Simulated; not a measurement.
P$_{2}$W: several calculations on one system

## 1. Relaxation

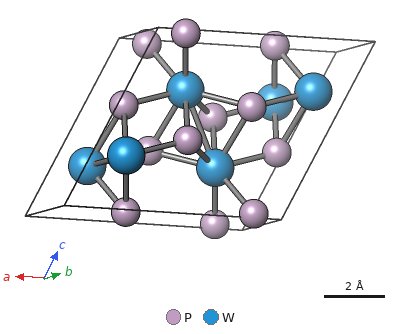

This is the input geometry for a relaxation of solid P2W (set up in C2/m). The picture is a ball-and-stick view of the conventional cell (2 times the calculation's cell), seen from a free direction. Lengths and directions refer to the drawn axes.

Case: relaxed at 40 GPa.

Method: DFT PBEsol, scalar-relativistic, plane waves, PAW.

The input:
```yaml
crystal:
  lattice:
    - [4.0443447916, -1.4844034521, -0.0058960642]
    - [4.0443447916, 1.4844034521, -0.0058960642]
    - [-3.493251762, 0.0, 6.2258770745]
  atoms:
    - { symbol: P, position: [0.1368577128, 0.1368577128, 0.0223330383] }
    - { symbol: P, position: [0.8631422872, 0.8631422872, 0.9776669617] }
    - { symbol: P, position: [0.603548305, 0.603548305, 0.3985803936] }
    - { symbol: P, position: [0.396451695, 0.396451695, 0.6014196064] }
    - { symbol: W, position: [0.8419356572, 0.8419356572, 0.2938576074] }
    - { symbol: W, position: [0.1580643428, 0.1580643428, 0.7061423926] }
basis:
  ecutwfc: 420
kpoints:
  mp_grid: { grid: [14, 14, 6] }
hamiltonian:
  xc: pbesol
scf:
  occupations: { method: gaussian, width: 0.1 }
output:
  forces: true
  stress: true
  eigenvalues: true
  write_density: true
  write_potential: true
  elf: true
  volumetric_format: npy
relax:
  adjacent_minimum: "off"
  f_tol: 0.008
  max_steps: 50
  cell: { stress_tol: 0.08, p_target: 40.0 }
```

Run as
```bash
dft run input.yaml --threads 1 --pin off --max-ram 2560MiB --backend cpu --events-out ev --progress --plain --runs-dir out
```

Predict the outcome.

Answer. The largest moves relative to the cell, 0.016 Å, are those of P3 and P4. P4 goes along [−2 0 1]. By element the largest moves are P 0.016 Å, W 0.003 Å. The drawn cell changes as follows: a 8.089 → 8.137 Å (+0.6 %), b 2.969 → 2.950 Å (−0.6 %), c 7.139 → 7.184 Å (+0.6 %), β 119.4° → 119.6°; the volume changes by +0.3 %. Near-neighbour distances that change, for instance: W5–W5 2.969 → 2.950 Å, P3–W5 2.385 → 2.397 Å, P3–W6 2.504 → 2.514 Å, W5–W6 2.796 → 2.805 Å. The space group stays C2/m (No. 12). The energy falls by 83.9 meV per cell of the calculation in 4 accepted moves (5 points after the start). With the target pressure of 40 GPa, the enthalpy E + pV changes by −19.7 meV per cell of the calculation. Largest force component: 0.41 eV/Å at the start, 0.0037 eV/Å at the end. Pressure: 42.52 GPa at the start and 39.98 GPa at the end. At 1 point the geometry stayed and the basis and grid were re-selected for the new cell (energy shift of 0.1 meV per cell of the calculation at most each time). The run took 4.7 min on 1 thread of Arm Neoverse V1 (shared host), peak memory 0.78 GiB.

## 2. Relaxation

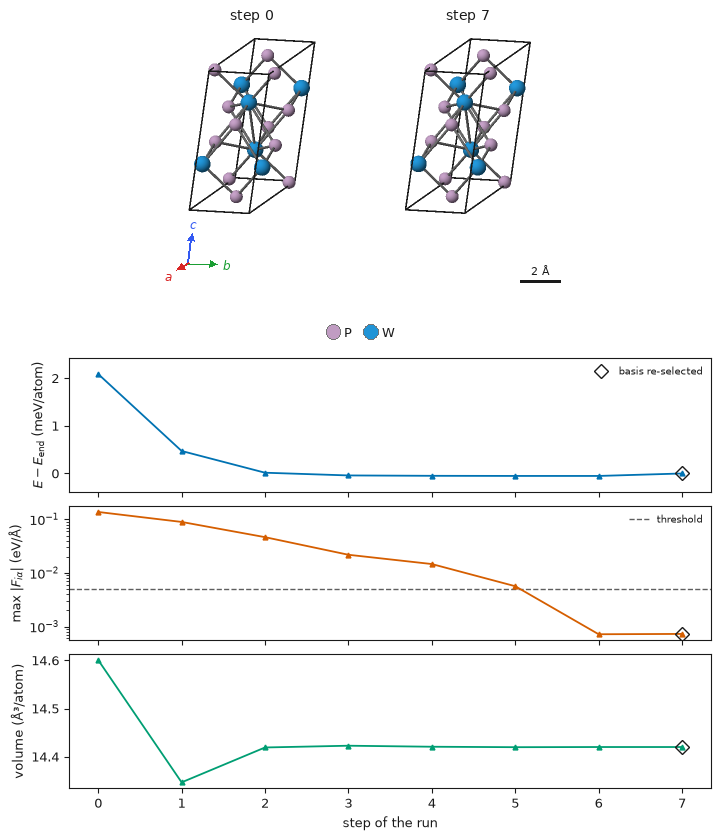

First and last geometry of a relaxation of crystalline P2W (set up in C2/m), with the history of the run. Style: ball-and-stick. Shown: the conventional cell (2 times the calculation's cell), slightly off an axis. Lengths and directions refer to the drawn axes.

Computed with an electronic-structure code, DFT PBEsol, scalar-relativistic, plane waves, PAW. (plane-wave cutoff 420 eV; k-point mesh 12 × 12 × 6; occupations gaussian; smearing width 0.1 eV; no spin polarisation; cell and atoms relaxed; force threshold 0.005 eV/Å; at most 80 steps)

**What do the curves and the structures tell?**

It converged. The energy falls by 2.1 meV per atom in 6 accepted moves (7 points after the start). Largest force component: 0.14 eV/Å at the start, 0.00073 eV/Å at the end. The pressure goes from −2.47 to −0.01 GPa. The SCF was repeated once at an unchanged geometry on a basis and grid sized afresh for the cell, which shifted the energy by 0.1 meV per atom at most. The largest moves relative to the cell, 0.020 Å, are those of P atoms. By element the largest moves are P 0.020 Å, W 0.004 Å. Cell: a 8.500 → 8.456 Å (−0.5 %), b 3.168 → 3.147 Å (−0.7 %), c 7.466 → 7.450 Å (−0.2 %), β 119.4° → 119.2°. Volume −1.2 %. Near-neighbour distances that change, for instance: W–W 3.168 → 3.147 Å, P–W 2.639 → 2.620 Å, P–W 2.534 → 2.519 Å, W–W 2.934 → 2.924 Å. The space group stays C2/m (No. 12). The run took 5.1 min on 1 thread of Arm Neoverse V1, with other jobs on the host, peak memory 0.72 GiB.

```
step  E − E(0), meV/atom  largest force component, eV/Å  pressure, GPa  volume, Å³/atom                      note
   0                0.00                         0.1375          -2.47           14.601                          
   1               -1.62                         0.0896           0.98           14.347                          
   2               -2.07                         0.0466           0.13           14.419                          
   3               -2.13                         0.0219          -0.02           14.423                          
   4               -2.14                         0.0147          -0.01           14.421                          
   5               -2.14                         0.0057           0.00           14.420                          
   6               -2.14                         0.0007           0.00           14.420                          
   7               -2.09                         0.0007          -0.01           14.420  same geometry, new basis
```

## 3. A change

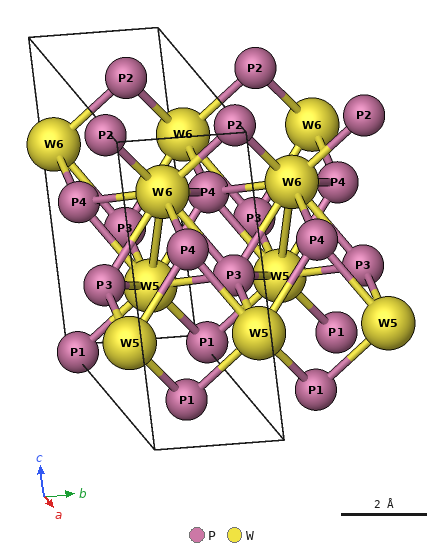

This is a crystal of P2W (set up in C2/m). Style: ball-and-stick. Shown: the conventional cell (2 times the calculation's cell), repeated 1 × 2 × 1 with one cell outlined, from a free direction. Lengths and directions refer to the drawn axes.

Level of theory: DFT PBEsol, scalar-relativistic, plane waves, PAW. (plane-wave cutoff 420 eV; occupations gaussian; smearing width 0.1 eV; no spin polarisation) The k-mesh is chosen for each cell (12×12×6, 14×14×6).

The variant: The crystal is put under a hydrostatic pressure of 40 GPa. Cell and atoms are relaxed at that pressure.

Q: What does the calculation give for the changed structure?

A: The energy rises by 212 meV per atom. (The two runs use different k-meshes.) Pressure: 0.0 GPa before, 40.0 GPa after. Cell: a 8.456 → 8.137 Å (−3.8 %), b 3.147 → 2.950 Å (−6.3 %), c 7.450 → 7.184 Å (−3.6 %), β 119.2° → 119.6°. Volume −13.4 %. The largest moves relative to the cell, 0.039 Å, are those of P3 and P4. P4 goes along [−2 0 1]. Largest moves by element: P 0.039 Å, W 0.007 Å. Some distances before and after: W–W 3.147 → 2.950 Å, P–W 2.519 → 2.383 Å, W–W 2.924 → 2.805 Å, P–P 2.188 → 2.076 Å. The space group stays C2/m (No. 12).

Drawn alike, the variant:

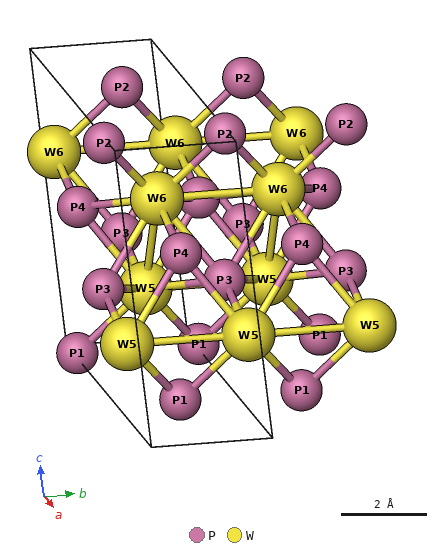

## 4. Series

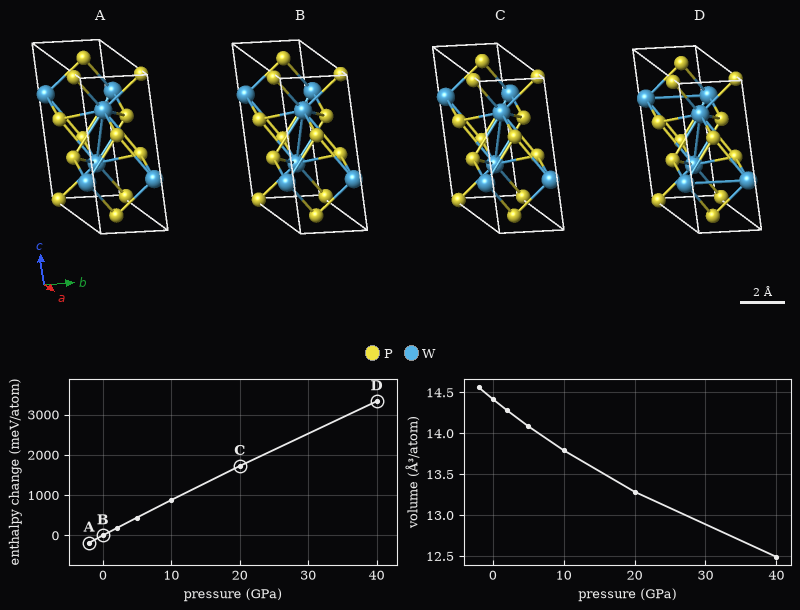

Members of a series of calculations on a crystal of P₂W (set up in C2/m), marked on the first curve. The picture is a ball-and-stick view of the conventional cell (2 times the calculation's cell), seen slightly off an axis. Lengths and directions refer to the drawn axes.

Level of theory: DFT PBEsol, scalar-relativistic, plane waves, PAW. Settings: plane-wave cutoff 420 eV; occupations gaussian; smearing width 0.1 eV; no spin polarisation. The k-mesh is chosen for each cell (12×12×6, 14×14×6).

> Describe the series.

The structure is relaxed at several pressures. A (pressure −2.0 GPa): enthalpy change −181 meV/atom, volume 14.56 Å³ per atom. B (pressure 0.0 GPa): enthalpy change 0.0 meV/atom, volume 14.42 Å³ per atom. C (pressure 20.0 GPa): enthalpy change 1724 meV/atom, volume 13.29 Å³ per atom. D (pressure 40.0 GPa): enthalpy change 3331 meV/atom, volume 12.49 Å³ per atom. The rest compares A with D. The volume changes by −14.2 %, with a 8.481 → 8.137 Å (−4.1 %), b 3.161 → 2.950 Å (−6.7 %), c 7.469 → 7.184 Å (−3.8 %), β 119.2° → 119.6°. Some distances before and after: W–W 3.161 → 2.950 Å, P–W 2.530 → 2.383 Å, W–W 2.932 → 2.805 Å.
